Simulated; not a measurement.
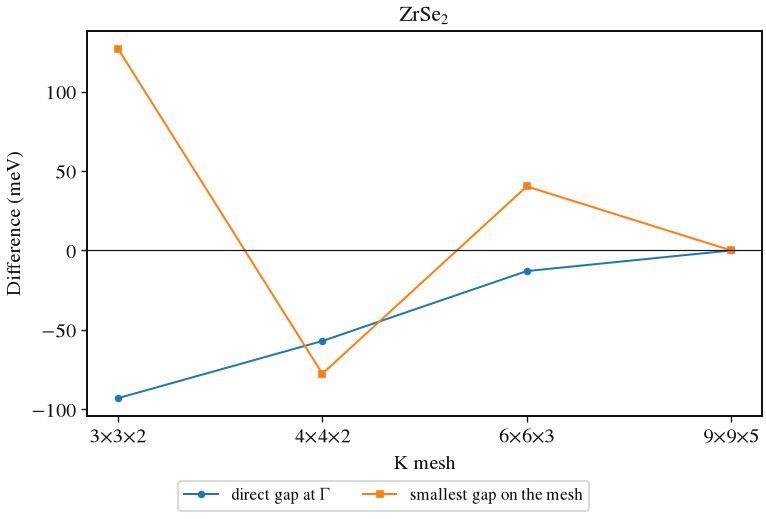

Gaps of CdI2-type ZrSe₂, space group P-3m1, 3 atoms in the cell (a = 3.798 Å, c = 6.192 Å (hexagonal axes)) as the k mesh is raised, all else fixed. The plot shows differences from the last run. Method: PBE, NC, no spin polarisation, no spin-orbit coupling, 1170 eV cutoff, Methfessel-Paxton smearing of 0.05 eV.

Which k mesh is enough for 10 meV?

Answer. The direct gap at Γ starts −93 meV from the last run and still moves by 13 meV in the last step, from 6×6×3 to 9×9×5. The smallest gap on the mesh also hangs on how near the points fall to the band edges: over the last three meshes it lies between 0.328 and 0.446 eV, so it isn't settled to 10 meV.

```
k mesh  direct gap at Γ (eV)  smallest gap on the mesh (eV)
 3×3×2                 0.959                          0.533
 4×4×2                 0.995                          0.328
 6×6×3                 1.039                          0.446
 9×9×5                 1.052                          0.406
```

Spin-orbit coupling is left out, which matters for Se. LDA, GGA and most meta-GGA functionals understate gaps.

Run times: 4 timed runs behind this took 4.3 to 20 s of wall time each, on 2 threads of Intel Xeon at 2.5 GHz (Skylake/Cascade Lake). Launch command: `dft run input.yaml --threads 2 --pin off --max-ram 5632MiB --backend cpu --events-out ev --progress --plain --runs-dir out`. The hosts were shared with other jobs. The program was a development build.
